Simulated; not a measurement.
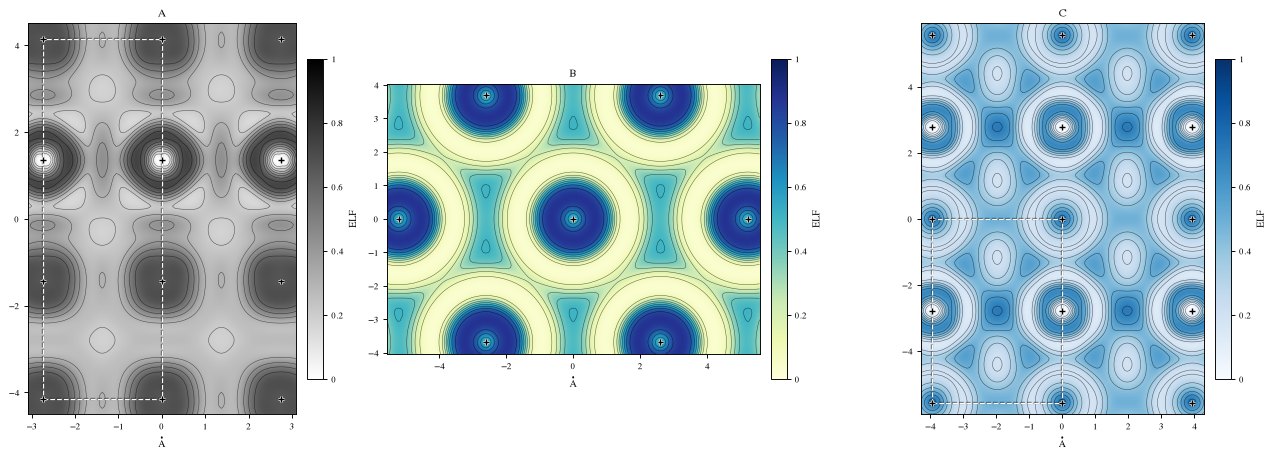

The electron localisation function of 3 systems, each on a plane through atoms (crosses mark nuclei in the plane).

Computed with an electronic-structure code, Kohn-Sham DFT of a periodic cell, PBEsol, built-in PAW.

System 1: Ti3Ni, the (110) plane of the conventional cell. Space group Pm-3m; a cell that goes back to a database of computed crystals (as listed there, or changed since), not necessarily the ambient phase; computed pressure about −5 GPa in this cell; spin-polarised.

```cif
data_structure
_symmetry_space_group_name_H-M 'P 1'
_symmetry_Int_Tables_number 1
_cell_length_a 3.9352
_cell_length_b 3.9352
_cell_length_c 3.9352
_cell_angle_alpha 90.000
_cell_angle_beta 90.000
_cell_angle_gamma 90.000
_cell_volume 60.94
loop_
_atom_site_label
_atom_site_type_symbol
_atom_site_fract_x
_atom_site_fract_y
_atom_site_fract_z
_atom_site_occupancy
Ni1 Ni 0.00000 0.00000 0.00000 1
Ti1 Ti 0.50000 0.50000 0.00000 1
Ti2 Ti 0.50000 0.00000 0.50000 1
Ti3 Ti 0.00000 0.50000 0.50000 1
```

System 2: K, the (101̄) plane of the conventional cell. Space group Im-3m; a cell that goes back to a database of computed crystals (as listed there, or changed since), not necessarily the ambient phase.

```
K
1.0
     5.21606    0.00000    0.00000
     0.00000    5.21606    0.00000
     0.00000    0.00000    5.21606
K
2
Direct
  0.00000 0.00000 0.00000
  0.50000 0.50000 0.50000
```

System 3: Pt2W, the (010) plane of the conventional cell. Space group Immm; a cell that goes back to a database of computed crystals (as listed there, or changed since), not necessarily the ambient phase.

Question: Which map belongs to which system?

Answer: Panel A is system 3, Pt2W: the plane holds Pt and W. Pt–Pt (2.71 Å): the ELF is about 0.25 at the midpoint (no shared electron pair shows on this line). Panel B is system 2, K: the plane holds K. K–K (4.52 Å): the ELF is about 0.20 at the midpoint: no shared electron pair shows on this line. Panel C is system 1, Ti3Ni: the plane holds Ni and Ti. Ti–Ni (2.78 Å): the ELF is about 0.30 at the midpoint.

Wall time of the runs: PBEsol cell relaxation, 2.3 s on 2 threads of Intel Xeon Platinum 8488C (Sapphire Rapids); PBEsol single point (4 atoms), 2.5 s on 2 threads of Intel Xeon 6975P-C (Granite Rapids); PBEsol band structure (3 atoms), 5.5 s on 2 threads of Intel Xeon 6975P-C (Granite Rapids). Launch command: `dft run input.yaml --threads 2 --pin off --max-ram 5632MiB --backend cpu --events-out ev --progress --plain --runs-dir out`. Each time covers all that its run computed. The hosts were shared, and the program was a development build.
